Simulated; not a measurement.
## HgS: geometry relaxation (part 2 of 3)

HgS (slab, 12 atoms in the cell); DFT PBEsol, scalar-relativistic, plane waves, PAW, no spin polarisation; cutoff 420 eV, 6×5×1 k-mesh, Gaussian smearing of 0.05 eV. The structure derives from an entry of the Crystallography Open Database. The input holds or restrains some coordinates. It belongs to a series of runs on one base structure; here: clean surface, atoms relaxed.

Geometry of the input (Å; fractional positions):
```
4.1422  0.0000  0.0000
0.0000  5.8580  0.0000
0.0000  0.0000  30.3556
Hg 0.5000  0.5000  0.3294
S  0.0000  0.2500  0.3294
Hg 0.0000  0.0000  0.3977
S  0.5000  0.7500  0.3977
Hg 0.5000  0.5000  0.4659
S  0.0000  0.2500  0.4659
Hg 0.0000  0.0000  0.5341
S  0.5000  0.7500  0.5341
Hg 0.5000  0.5000  0.6023
S  0.0000  0.2500  0.6023
Hg 0.0000  0.0000  0.6706
S  0.5000  0.7500  0.6706
```

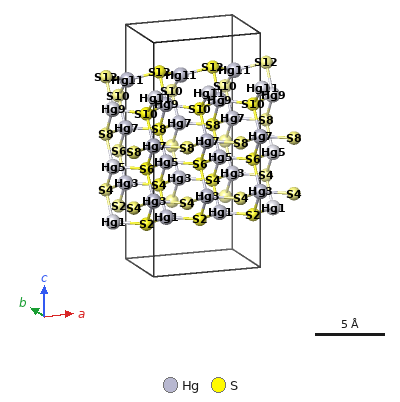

The geometry at step 5 of the log (ball-and-stick view of the 2 × 1 repeat of the cell, with the vacuum cut short, seen slightly off an axis; neighbours outside the cell are drawn fainter; atoms are numbered from 1 in the order of the input).

Log, continued:
```
SCF iter   1: F=—  HF=-87318.380300 eV  |F-HF|=—  |Δ(HF+E_count)|=         —  Δρ=2.75e-3  dr2=5.41e-2  ethr=4.53e-4  p=-0.007 e·Å  D=-1.79e-3 V/Å  ΔV_dip=0.05 eV  dr2_dipole=7.27e-5  V_vac-E_F(+/−)=5.19/5.14 eV  ⟨swp⟩=5.6  Hψ=2840  notcnv=0  defer=109
efield: sawtooth ramp at fractional position 0.9800 (handed on by an earlier solve), width 0.0400; the density the first Hamiltonian is built on has a dipole p = -0.007 e·Å; the dipole correction subtracts the counter field D = -1.79e-3 V/Å, which shifts the + side's vacuum level by +0.05 eV against the − side's; the planar-averaged density in the ramp window peaks in size at 6.0e-6 e/Å³
preconditioner: auto → Resta (q_TF=auto, 2.106 Å⁻¹)  ε∞=3.0  [insulator: Δε(μ)=0.244 eV  Ē_g=10.001 eV  σ=0.050 eV  W_gap=1.00  n_scr=120 (ndim 8)  ℏωp=14.2 eV  f_vac=0.575  D(μ)=0.00/eV (n_scr^D=0)  ε∞_Penn≈3.0  vacuum switching on, ρ_ref=7.3e-3 e/Å³]
SCF iter   2: F=—  HF=-87318.366669 eV  |F-HF|=—  |Δ(HF+E_count)|=   1.36e-2  Δρ=1.30e-3  dr2=6.19e-3  ethr=3.47e-5  p=-0.013 e·Å  D=-3.17e-3 V/Å  ΔV_dip=0.10 eV  dr2_dipole=1.13e-4  V_vac-E_F(+/−)=5.24/5.15 eV  ⟨swp⟩=2.2  Hψ=2194  notcnv=0  defer=111
SCF iter   3: F=—  HF=-87318.366656 eV  |F-HF|=—  |Δ(HF+E_count)|=   1.33e-5  Δρ=3.94e-4  dr2=1.23e-3  ethr=3.97e-6  p=-0.022 e·Å  D=-5.30e-3 V/Å  ΔV_dip=0.16 eV  dr2_dipole=1.76e-4  V_vac-E_F(+/−)=5.30/5.13 eV  ⟨swp⟩=2.0  Hψ=1611  notcnv=0  defer=111
SCF iter   4: F=—  HF=-87318.366880 eV  |F-HF|=—  |Δ(HF+E_count)|=   2.24e-4  Δρ=1.59e-4  dr2=1.53e-3  ethr=7.89e-7  p=-0.013 e·Å  D=-3.08e-3 V/Å  ΔV_dip=0.09 eV  dr2_dipole=8.28e-4  V_vac-E_F(+/−)=5.26/5.17 eV  ⟨swp⟩=2.0  Hψ=1616  notcnv=0  defer=111
SCF iter   5: F=—  HF=-87318.366692 eV  |F-HF|=—  |Δ(HF+E_count)|=   1.88e-4  Δρ=5.56e-5  dr2=4.80e-5  ethr=7.89e-7  p=-0.021 e·Å  D=-5.09e-3 V/Å  ΔV_dip=0.15 eV  dr2_dipole=1.99e-6  V_vac-E_F(+/−)=5.30/5.14 eV  ⟨swp⟩=2.0  Hψ=1174  notcnv=0  defer=111
SCF iter   6: F=-87318.366702 eV  HF=-87318.366704 eV  |F-HF|=2.37e-6  |Δ(HF+E_count)|=   1.18e-5  Δρ=3.40e-5  dr2=1.30e-5  ethr=1.58e-8  p=-0.021 e·Å  D=-5.06e-3 V/Å  ΔV_dip=0.15 eV  dr2_dipole=6.90e-7  V_vac-E_F(+/−)=5.30/5.15 eV  ⟨swp⟩=15.2  Hψ=5419  notcnv=0
SCF 3 converged in 6 iterations: F = -87318.366702 eV  dr2 = 1.30e-5
  greatest PAW one-centre occupation: 1.000 electrons in one spin orbital (limit 2), on the Hg atom at site 10 (counted from 0), in its partial waves of l = 0
relax step   3: F+E_penalty+E_count = -87318.36670158 eV  Δ(F+E_penalty+E_count) = -1.445e-1 eV  max|allowed force component| = 3.200e-1 eV/Å  Δτ_max = 0.1949 Å  (6 SCF iters, dr2 threshold 2.46e-5 eV, accepted)
SCF iter   1: F=—  HF=-87318.417203 eV  |F-HF|=—  |Δ(HF+E_count)|=         —  Δρ=2.45e-3  dr2=3.69e-2  ethr=3.09e-4  p=-0.021 e·Å  D=-5.06e-3 V/Å  ΔV_dip=0.15 eV  dr2_dipole=1.07e-6  V_vac-E_F(+/−)=5.29/5.14 eV  ⟨swp⟩=5.9  Hψ=2961  notcnv=0  defer=98
efield: sawtooth ramp at fractional position 0.9800 (handed on by an earlier solve), width 0.0400; the density the first Hamiltonian is built on has a dipole p = -0.021 e·Å; the dipole correction subtracts the counter field D = -5.06e-3 V/Å, which shifts the + side's vacuum level by +0.15 eV against the − side's; the planar-averaged density in the ramp window peaks in size at 6.7e-6 e/Å³
preconditioner: auto → Resta (q_TF=auto, 2.106 Å⁻¹)  ε∞=3.0  [insulator: Δε(μ)=0.244 eV  Ē_g=10.016 eV  σ=0.050 eV  W_gap=1.00  n_scr=120 (ndim 8)  ℏωp=14.2 eV  f_vac=0.576  D(μ)=0.00/eV (n_scr^D=0)  ε∞_Penn≈3.0  vacuum switching on, ρ_ref=7.3e-3 e/Å³]
SCF iter   2: F=—  HF=-87318.408498 eV  |F-HF|=—  |Δ(HF+E_count)|=   8.70e-3  Δρ=1.15e-3  dr2=4.70e-3  ethr=2.37e-5  p=-0.022 e·Å  D=-5.31e-3 V/Å  ΔV_dip=0.16 eV  dr2_dipole=1.50e-4  V_vac-E_F(+/−)=5.31/5.15 eV  ⟨swp⟩=2.0  Hψ=2158  notcnv=0  defer=104
SCF iter   3: F=—  HF=-87318.408826 eV  |F-HF|=—  |Δ(HF+E_count)|=   3.29e-4  Δρ=3.53e-4  dr2=1.44e-3  ethr=3.01e-6  p=-0.032 e·Å  D=-7.76e-3 V/Å  ΔV_dip=0.24 eV  dr2_dipole=3.68e-4  V_vac-E_F(+/−)=5.36/5.13 eV  ⟨swp⟩=2.1  Hψ=1614  notcnv=0  defer=104
SCF iter   4: F=—  HF=-87318.408907 eV  |F-HF|=—  |Δ(HF+E_count)|=   8.08e-5  Δρ=1.53e-4  dr2=9.90e-4  ethr=9.23e-7  p=-0.022 e·Å  D=-5.34e-3 V/Å  ΔV_dip=0.16 eV  dr2_dipole=5.40e-4  V_vac-E_F(+/−)=5.32/5.16 eV  ⟨swp⟩=2.0  Hψ=1439  notcnv=0  defer=104
SCF iter   5: F=—  HF=-87318.408816 eV  |F-HF|=—  |Δ(HF+E_count)|=   9.08e-5  Δρ=6.43e-5  dr2=1.21e-4  ethr=6.35e-7  p=-0.027 e·Å  D=-6.60e-3 V/Å  ΔV_dip=0.20 eV  dr2_dipole=3.13e-5  V_vac-E_F(+/−)=5.35/5.15 eV  ⟨swp⟩=1.9  Hψ=1127  notcnv=0  defer=104
SCF iter   6: F=-87318.408807 eV  HF=-87318.408812 eV  |F-HF|=4.96e-6  |Δ(HF+E_count)|=   4.55e-6  Δρ=2.42e-5  dr2=1.17e-5  ethr=1.70e-8  p=-0.028 e·Å  D=-6.95e-3 V/Å  ΔV_dip=0.21 eV  dr2_dipole=3.08e-6  V_vac-E_F(+/−)=5.36/5.15 eV  ⟨swp⟩=14.2  Hψ=5604  notcnv=0
SCF 4 converged in 6 iterations: F = -87318.408807 eV  dr2 = 1.17e-5
relax step   4: F+E_penalty+E_count = -87318.40880689 eV  Δ(F+E_penalty+E_count) = -4.211e-2 eV  max|allowed force component| = 6.327e-2 eV/Å  Δτ_max = 0.1901 Å  (6 SCF iters, dr2 threshold 2.66e-5 eV, accepted)
SCF iter   1: F=—  HF=-87318.411715 eV  |F-HF|=—  |Δ(HF+E_count)|=         —  Δρ=8.93e-4  dr2=3.57e-3  ethr=2.39e-5  p=-0.028 e·Å  D=-6.95e-3 V/Å  ΔV_dip=0.21 eV  dr2_dipole=1.22e-5  V_vac-E_F(+/−)=5.35/5.14 eV  ⟨swp⟩=3.7  Hψ=2387  notcnv=0  defer=105
efield: sawtooth ramp at fractional position 0.9800 (handed on by an earlier solve), width 0.0400; the density the first Hamiltonian is built on has a dipole p = -0.028 e·Å; the dipole correction subtracts the counter field D = -6.95e-3 V/Å, which shifts the + side's vacuum level by +0.21 eV against the − side's; the planar-averaged density in the ramp window peaks in size at 5.9e-6 e/Å³
preconditioner: auto → Resta (q_TF=auto, 2.106 Å⁻¹)  ε∞=3.0  [insulator: Δε(μ)=0.239 eV  Ē_g=10.028 eV  σ=0.050 eV  W_gap=1.00  n_scr=120 (ndim 8)  ℏωp=14.2 eV  f_vac=0.576  D(μ)=0.00/eV (n_scr^D=0)  ε∞_Penn≈3.0  vacuum switching on, ρ_ref=7.3e-3 e/Å³]
SCF iter   2: F=—  HF=-87318.410950 eV  |F-HF|=—  |Δ(HF+E_count)|=   7.65e-4  Δρ=4.48e-4  dr2=6.64e-4  ethr=2.29e-6  p=-0.030 e·Å  D=-7.38e-3 V/Å  ΔV_dip=0.22 eV  dr2_dipole=1.20e-5  V_vac-E_F(+/−)=5.36/5.14 eV  ⟨swp⟩=2.0  Hψ=1857  notcnv=0  defer=105
SCF iter   3: F=—  HF=-87318.410949 eV  |F-HF|=—  |Δ(HF+E_count)|=   1.17e-6  Δρ=1.19e-4  dr2=4.41e-4  ethr=4.25e-7  p=-0.027 e·Å  D=-6.56e-3 V/Å  ΔV_dip=0.20 eV  dr2_dipole=1.53e-4  V_vac-E_F(+/−)=5.35/5.15 eV  ⟨swp⟩=2.0  Hψ=1533  notcnv=0  defer=105
SCF iter   4: F=—  HF=-87318.410894 eV  |F-HF|=—  |Δ(HF+E_count)|=   5.51e-5  Δρ=5.47e-5  dr2=4.54e-5  ethr=2.83e-7  p=-0.031 e·Å  D=-7.59e-3 V/Å  ΔV_dip=0.23 eV  dr2_dipole=1.75e-5  V_vac-E_F(+/−)=5.37/5.14 eV  ⟨swp⟩=2.0  Hψ=1171  notcnv=0  defer=105
SCF iter   5: F=—  HF=-87318.411406 eV  |F-HF|=—  |Δ(HF+E_count)|=   5.13e-4  Δρ=1.91e-5  dr2=5.75e-6  ethr=2.91e-8  p=-0.030 e·Å  D=-7.30e-3 V/Å  ΔV_dip=0.22 eV  dr2_dipole=4.04e-7  V_vac-E_F(+/−)=5.36/5.14 eV  ⟨swp⟩=2.0  Hψ=1158  notcnv=0  defer=105
SCF iter   6: F=—  HF=-87318.411406 eV  |F-HF|=—  |Δ(HF+E_count)|=   1.64e-7  Δρ=6.89e-6  dr2=3.76e-7  ethr=3.69e-9  p=-0.030 e·Å  D=-7.36e-3 V/Å  ΔV_dip=0.22 eV  dr2_dipole=4.52e-12  V_vac-E_F(+/−)=5.37/5.14 eV  ⟨swp⟩=2.0  Hψ=1607  notcnv=0  defer=105
SCF iter   7: F=—  HF=-87318.411406 eV  |F-HF|=—  |Δ(HF+E_count)|=   2.94e-7  Δρ=2.91e-6  dr2=1.54e-7  ethr=6.41e-11  p=-0.030 e·Å  D=-7.37e-3 V/Å  ΔV_dip=0.22 eV  dr2_dipole=4.36e-9  V_vac-E_F(+/−)=5.37/5.14 eV  ⟨swp⟩=14.8  Hψ=5256  notcnv=0
SCF iter   8: F=-87318.411406 eV  HF=-87318.411406 eV  |F-HF|=3.33e-9  |Δ(HF+E_count)|=   4.59e-8  Δρ=9.39e-7  dr2=1.25e-8  ethr=6.41e-11  p=-0.030 e·Å  D=-7.38e-3 V/Å  ΔV_dip=0.22 eV  dr2_dipole=6.78e-10  V_vac-E_F(+/−)=5.37/5.14 eV  ⟨swp⟩=5.8  Hψ=3631  notcnv=0
SCF 5 converged in 8 iterations: F = -87318.411406 eV  dr2 = 1.25e-8
relax step   5: F+E_penalty+E_count = -87318.41140646 eV  Δ(F+E_penalty+E_count) = -2.600e-3 eV  max|allowed force component| = 4.703e-2 eV/Å  Δτ_max = 0.0339 Å  (8 SCF iters, accepted)
SCF iter   1: F=—  HF=-87318.415129 eV  |F-HF|=—  |Δ(HF+E_count)|=         —  Δρ=1.24e-3  dr2=8.28e-3  ethr=4.03e-5  p=-0.030 e·Å  D=-7.38e-3 V/Å  ΔV_dip=0.22 eV  dr2_dipole=7.93e-5  V_vac-E_F(+/−)=5.36/5.14 eV  ⟨swp⟩=3.7  Hψ=2417  notcnv=0  defer=105
efield: sawtooth ramp at fractional position 0.9800 (handed on by an earlier solve), width 0.0400; the density the first Hamiltonian is built on has a dipole p = -0.030 e·Å; the dipole correction subtracts the counter field D = -7.38e-3 V/Å, which shifts the + side's vacuum level by +0.22 eV against the − side's; the planar-averaged density in the ramp window peaks in size at 3.7e-6 e/Å³
preconditioner: auto → Resta (q_TF=auto, 2.106 Å⁻¹)  ε∞=3.0  [insulator: Δε(μ)=0.235 eV  Ē_g=10.027 eV  σ=0.050 eV  W_gap=1.00  n_scr=120 (ndim 8)  ℏωp=14.2 eV  f_vac=0.576  D(μ)=0.01/eV (n_scr^D=0)  ε∞_Penn≈3.0  vacuum switching on, ρ_ref=7.3e-3 e/Å³]
SCF iter   2: F=—  HF=-87318.413313 eV  |F-HF|=—  |Δ(HF+E_count)|=   1.82e-3  Δρ=6.19e-4  dr2=1.14e-3  ethr=5.31e-6  p=-0.026 e·Å  D=-6.42e-3 V/Å  ΔV_dip=0.19 eV  dr2_dipole=2.72e-5  V_vac-E_F(+/−)=5.34/5.14 eV  ⟨swp⟩=2.0  Hψ=1857  notcnv=0  defer=105
SCF iter   3: F=—  HF=-87318.413212 eV  |F-HF|=—  |Δ(HF+E_count)|=   1.01e-4  Δρ=2.45e-4  dr2=4.72e-4  ethr=7.29e-7  p=-0.030 e·Å  D=-7.46e-3 V/Å  ΔV_dip=0.23 eV  dr2_dipole=8.25e-5  V_vac-E_F(+/−)=5.36/5.14 eV  ⟨swp⟩=2.0  Hψ=1613  notcnv=0  defer=105
SCF iter   4: F=—  HF=-87318.413158 eV  |F-HF|=—  |Δ(HF+E_count)|=   5.35e-5  Δρ=8.00e-5  dr2=9.14e-5  ethr=3.03e-7  p=-0.026 e·Å  D=-6.47e-3 V/Å  ΔV_dip=0.20 eV  dr2_dipole=3.60e-5  V_vac-E_F(+/−)=5.34/5.15 eV  ⟨swp⟩=2.0  Hψ=1180  notcnv=0  defer=105
SCF iter   5: F=—  HF=-87318.413673 eV  |F-HF|=—  |Δ(HF+E_count)|=   5.14e-4  Δρ=2.81e-5  dr2=2.45e-5  ethr=5.86e-8  p=-0.028 e·Å  D=-6.99e-3 V/Å  ΔV_dip=0.21 eV  dr2_dipole=6.24e-6  V_vac-E_F(+/−)=5.35/5.14 eV  ⟨swp⟩=2.0  Hψ=1171  notcnv=0  defer=105
SCF iter   6: F=—  HF=-87318.413670 eV  |F-HF|=—  |Δ(HF+E_count)|=   2.14e-6  Δρ=1.01e-5  dr2=8.92e-7  ethr=1.57e-8  p=-0.028 e·Å  D=-6.85e-3 V/Å  ΔV_dip=0.21 eV  dr2_dipole=4.08e-8  V_vac-E_F(+/−)=5.35/5.14 eV  ⟨swp⟩=2.0  Hψ=1144  notcnv=0  defer=105
SCF iter   7: F=—  HF=-87318.413671 eV  |F-HF|=—  |Δ(HF+E_count)|=   3.07e-7  Δρ=4.70e-6  dr2=1.71e-7  ethr=5.72e-10  p=-0.028 e·Å  D=-6.84e-3 V/Å  ΔV_dip=0.21 eV  dr2_dipole=9.61e-9  V_vac-E_F(+/−)=5.35/5.14 eV  ⟨swp⟩=2.0  Hψ=1669  notcnv=0  defer=105
SCF iter   8: F=-87318.413671 eV  HF=-87318.413671 eV  |F-HF|=2.91e-11  |Δ(HF+E_count)|=   1.32e-7  Δρ=1.18e-6  dr2=2.12e-8  ethr=6.41e-11  p=-0.028 e·Å  D=-6.83e-3 V/Å  ΔV_dip=0.21 eV  dr2_dipole=1.20e-10  V_vac-E_F(+/−)=5.35/5.14 eV  ⟨swp⟩=14.3  Hψ=5213  notcnv=0
SCF 6 converged in 8 iterations: F = -87318.413671 eV  dr2 = 2.12e-8
relax step   6: F+E_penalty+E_count = -87318.41367088 eV  Δ(F+E_penalty+E_count) = -2.264e-3 eV  max|allowed force component| = 4.764e-2 eV/Å  Δτ_max = 0.0574 Å  (8 SCF iters, accepted)
SCF iter   1: F=—  HF=-87318.413952 eV  |F-HF|=—  |Δ(HF+E_count)|=         —  Δρ=4.06e-4  dr2=1.07e-3  ethr=6.71e-6  p=-0.028 e·Å  D=-6.83e-3 V/Å  ΔV_dip=0.21 eV  dr2_dipole=1.36e-4  V_vac-E_F(+/−)=5.35/5.14 eV  ⟨swp⟩=3.0  Hψ=2365  notcnv=0  defer=105
efield: sawtooth ramp at fractional position 0.9800 (handed on by an earlier solve), width 0.0400; the density the first Hamiltonian is built on has a dipole p = -0.028 e·Å; the dipole correction subtracts the counter field D = -6.83e-3 V/Å, which shifts the + side's vacuum level by +0.21 eV against the − side's; the planar-averaged density in the ramp window peaks in size at 3.6e-6 e/Å³
preconditioner: auto → Resta (q_TF=auto, 2.106 Å⁻¹)  ε∞=3.0  [insulator: Δε(μ)=0.234 eV  Ē_g=10.023 eV  σ=0.050 eV  W_gap=1.00  n_scr=120 (ndim 8)  ℏωp=14.2 eV  f_vac=0.576  D(μ)=0.01/eV (n_scr^D=0)  ε∞_Penn≈3.0  vacuum switching on, ρ_ref=7.3e-3 e/Å³]
SCF iter   2: F=—  HF=-87318.413744 eV  |F-HF|=—  |Δ(HF+E_count)|=   2.08e-4  Δρ=2.14e-4  dr2=3.60e-4  ethr=6.88e-7  p=-0.034 e·Å  D=-8.26e-3 V/Å  ΔV_dip=0.25 eV  dr2_dipole=1.19e-4  V_vac-E_F(+/−)=5.38/5.13 eV  ⟨swp⟩=2.0  Hψ=1829  notcnv=0  defer=105
SCF iter   3: F=—  HF=-87318.413710 eV  |F-HF|=—  |Δ(HF+E_count)|=   3.45e-5  Δρ=1.19e-4  dr2=1.51e-4  ethr=2.31e-7  p=-0.029 e·Å  D=-7.07e-3 V/Å  ΔV_dip=0.21 eV  dr2_dipole=6.41e-5  V_vac-E_F(+/−)=5.36/5.14 eV  ⟨swp⟩=2.0  Hψ=1186  notcnv=0  defer=105
SCF iter   4: F=—  HF=-87318.413683 eV  |F-HF|=—  |Δ(HF+E_count)|=   2.72e-5  Δρ=3.78e-5  dr2=1.07e-5  ethr=9.68e-8  p=-0.031 e·Å  D=-7.66e-3 V/Å  ΔV_dip=0.23 eV  dr2_dipole=1.12e-6  V_vac-E_F(+/−)=5.37/5.13 eV  ⟨swp⟩=2.0  Hψ=1156  notcnv=0  defer=105
SCF iter   5: F=—  HF=-87318.414220 eV  |F-HF|=—  |Δ(HF+E_count)|=   5.37e-4  Δρ=1.25e-5  dr2=1.48e-6  ethr=6.84e-9  p=-0.031 e·Å  D=-7.60e-3 V/Å  ΔV_dip=0.23 eV  dr2_dipole=3.29e-8  V_vac-E_F(+/−)=5.37/5.14 eV  ⟨swp⟩=2.0  Hψ=1482  notcnv=0  defer=105
SCF iter   6: F=—  HF=-87318.414220 eV  |F-HF|=—  |Δ(HF+E_count)|=   1.11e-7  Δρ=3.81e-6  dr2=1.47e-7  ethr=9.47e-10  p=-0.031 e·Å  D=-7.61e-3 V/Å  ΔV_dip=0.23 eV  dr2_dipole=5.96e-11  V_vac-E_F(+/−)=5.37/5.13 eV  ⟨swp⟩=2.0  Hψ=1649  notcnv=0  defer=105
SCF iter   7: F=-87318.414220 eV  HF=-87318.414220 eV  |F-HF|=2.02e-8  |Δ(HF+E_count)|=   4.28e-8  Δρ=1.75e-6  dr2=2.21e-8  ethr=6.41e-11  p=-0.031 e·Å  D=-7.62e-3 V/Å  ΔV_dip=0.23 eV  dr2_dipole=1.25e-11  V_vac-E_F(+/−)=5.37/5.13 eV  ⟨swp⟩=12.2  Hψ=4895  notcnv=0
SCF 7 converged in 7 iterations: F = -87318.414220 eV  dr2 = 2.21e-8
relax step   7: F+E_penalty+E_count = -87318.41421985 eV  Δ(F+E_penalty+E_count) = -5.490e-4 eV  max|allowed force component| = 1.157e-2 eV/Å  Δτ_max = 0.0170 Å  (7 SCF iters, accepted)
SCF converged after 7 iterations
Free energy (F): -87318.414220 eV
Harris-Foulkes:  -87318.414220 eV  (|F-HF|=2.02e-8)
Internal energy: -87318.414212 eV  (E = F + TS)
E sigma→0 (E₀):  -87318.414216 eV
Entropy (-TS):   -0.000008 eV (-0.001 meV/atom)
Fermi energy:    0.274006 eV
Dipole field:    D = -0.007620 V/Å  (p = -0.031017 e·Å, saw-weighted, corrected)
Work function:   Φ+ = 5.3663 eV   Φ− = 5.1350 eV
Levels:          The Fermi level and band energies are counted from a zero that moves with the ramp; work functions are not
--- Per-component energies (eV) ---
  E_band       = -4226.857567
  E_kinetic    = 4251.227447
  E_local      = -186477.939867  (includes V_loc(G=0)·N_el)
  E_nonlocal   = 633.024123
  E_hartree    = 91067.241147
  E_xc         = -1882.183666
  E_vxc        = -2083.457979  (∫ρ·V_xc dr)
  E_paw        = -62306.359160  (= ΣΔE_a)
  E_vpaw       = -2684.157200  (= ΣTr[D̂ρ^β])
  E_aug_tail   = 0.005464  (compensation charges beyond the density's cutoff)
  E_efield     = 0.000118  (sawtooth field / dipole correction)
  E_vefield    = -0.043765  (∫n·V_field dr)
  E_ewald      = 67394.226580
  E_core_change = 2.343604  (= ΣΔE_core)
  E_smearing   = -0.000008  (= −TS)
  E_closure    = 0.000000  (closes the sum)
  Σ components = -87318.414220   (vs F -87318.414220, Δ=0.00e0)
```

Timing: the PBEsol relaxation behind this (12 atoms in its input) needed 5.8 min on 2 threads of Arm Neoverse V1, with a peak memory of 1.4 GiB. Launch command: `dft run input.yaml --threads 2 --pin off --max-ram 4423MiB --backend cpu --events-out ev --progress --plain --runs-dir out`. The host was shared, so the time is rough. The program was a development build.
